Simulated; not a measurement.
**MgS: density, localisation and related maps**

Input

```
crystal:
  lattice:
    - [0.0, 2.60165, 2.60165]
    - [2.60165, 0.0, 2.60165]
    - [2.60165, 2.60165, 0.0]
  atoms:
    - { symbol: S, position: [0.497997, 0.484437, 0.50265], spin: -0.34 }
    - { symbol: Mg, position: [0.005001, 0.000784, -0.005539] }
hamiltonian:
  xc: { exchange: rpw86, correlation: pbe }
  pseudopotentials: { kind: paw, core: small }
magnetization:
  spin_polarized: true
kpoints:
  mp_grid: { grid: [7, 7, 7] }
scf:
  occupations: { method: gaussian, width: 0.02 }
output:
  forces: true
  stress: true
  write_density: true
  write_potential: true
  elf: true
  volumetric_format: npy
relax:
  f_tol: 0.01
  max_steps: 40
```

Command:

```sh
dft run input.yaml --threads 1 --pin off --max-ram 2560MiB --backend cpu --events-out ev --progress --plain --runs-dir out
```

Below, planes, directions and counts refer to the conventional cell (a = 5.20 Å, b = 5.20 Å, c = 5.20 Å, α = 90.00°, β = 90.00°, γ = 90.00°).

The fields are those of the relaxed geometry.

Space group Fm-3m (the run itself found P1); changed on purpose from its base cell (atoms moved at random by about 0.05 A); computed pressure about 3 GPa in this cell; the program warned that a starting moment wasn't kept; spin-polarised, but the moments vanished.

All numbers below come from an electronic-structure code, Kohn-Sham DFT of a periodic cell, rPW86-PBE, built-in PAW small core.

Core electrons are frozen (PAW), and the valence fields are smoothed inside the atomic spheres.

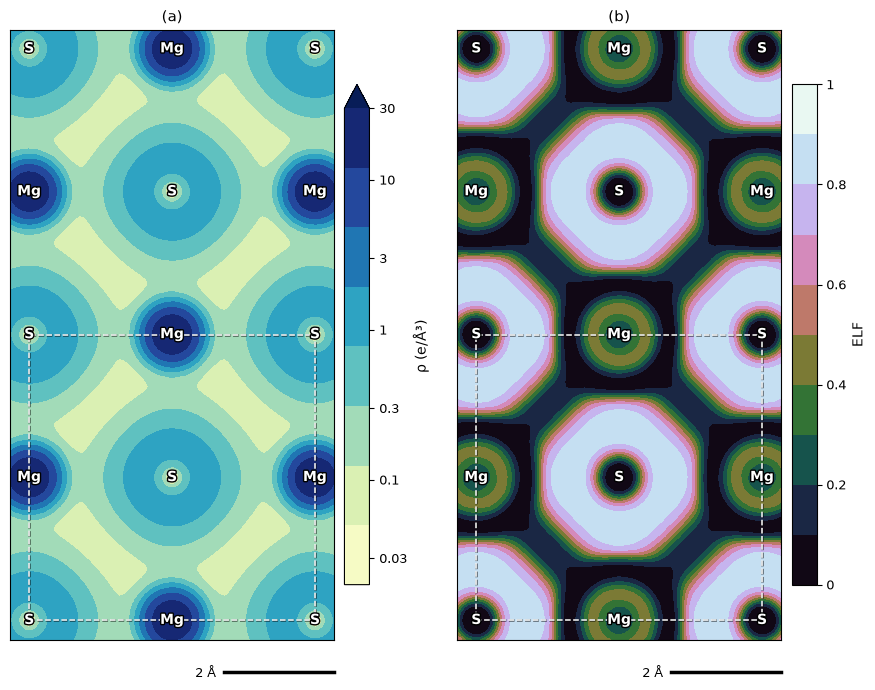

Figure 1. (a) valence electron density; (b) electron localisation function on the (100) plane of the conventional cell.

Q: Describe what can be read from this map.

A: Atoms in the plane: S and Mg.
Mg–S (2.60 Å): ρ at the midpoint is about 0.27 e/Å³; the ELF peaks at about 0.90 in the valence shell of S, 0.9 Å from its nucleus, and falls to about 0.05 next to Mg (an ionic contact with no shared pair).
Between the atoms the lowest density in this plane is 0.08 e/Å³.

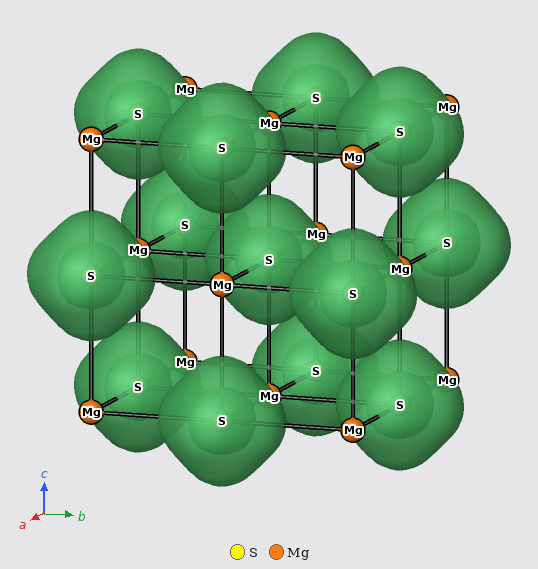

Figure 2. Isosurface of the ELF at 0.8 (green), seen slightly off an axis. Only the valence region is drawn (cores and ρ < 0.01 e/Å³ removed). Sticks mark near contacts.

Q: Describe the localisation domains.

A: The ELF exceeds this value in four regions wrapped around S (the valence shell of each), counted in one cell of 8 atoms. Regions shared between cells count once.

Q: Metal or insulator at this level of theory?

A: It is gapped, with a Kohn–Sham gap of 3.0 eV on the k-point mesh, an upper bound to the gap of this method.

Run time: the rPW86-PBE relaxation behind this (2 atoms in its input) took 72 s of wall time on one thread of Arm Neoverse V1, with a peak memory of 0.46 GiB. The host was shared, and the program was a development build.
